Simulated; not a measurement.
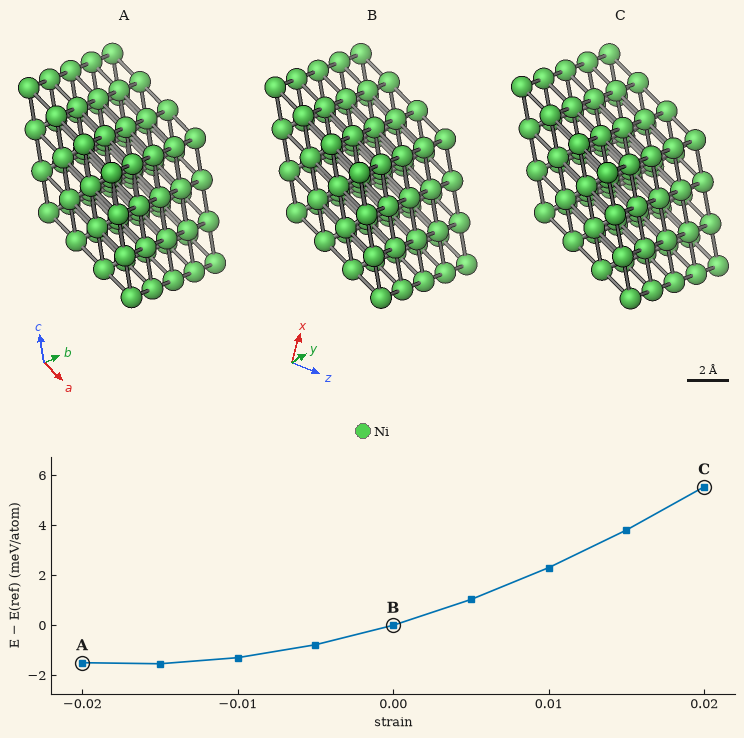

A scan of crystalline Ni (Im-3m): the cell is strained along z alone, with the atoms kept at their fractional coordinates. x, y and z are the Cartesian axes of the input. The lettered frames are marked on the plot. A ball-and-stick model of the cell of the calculation, repeated 3 × 4 × 3 with one cell outlined, seen slightly off an axis.

The calculation used DFT PBEsol, scalar-relativistic, plane waves, PAW. (plane-wave cutoff 420 eV; k-point mesh 24 × 24 × 24; occupations gaussian; smearing width 0.15 eV; collinear spin). Energies (free energies at the smearing named) are counted from the cell as listed in its source, which wasn't relaxed.

> What does the scan show?

The lowest computed point lies at the strain −0.015 (−1.54 meV/atom). At the ends of the scan the energy is −1.50 meV/atom (−0.02) and 5.54 meV/atom (0.02). The unrelaxed reference is under a pressure of −2.7 GPa, which tilts the curve. The distortion takes the space group from Im-3m to I4/mmm. At the strain −0.02 the cell of the drawing goes a 2.397 → 2.381 Å, b 2.397 → 2.381 Å, c 2.397 → 2.381 Å, α 109.5° → 108.9°, β 109.5° → 108.9°, γ 109.5° → 110.6°.

Cost: 9 of the runs behind this (PBEsol single point) took 21 to 47 s of wall time each (median 43 s), on one thread of Intel Xeon Platinum 8259CL (Skylake/Cascade Lake) or Intel Xeon at 2.7 GHz. Launch command: `dft run input.yaml --threads 1 --pin off --max-ram 2560MiB --backend cpu --events-out ev --progress --plain --runs-dir out`. The hosts were shared, and the program was a development build.
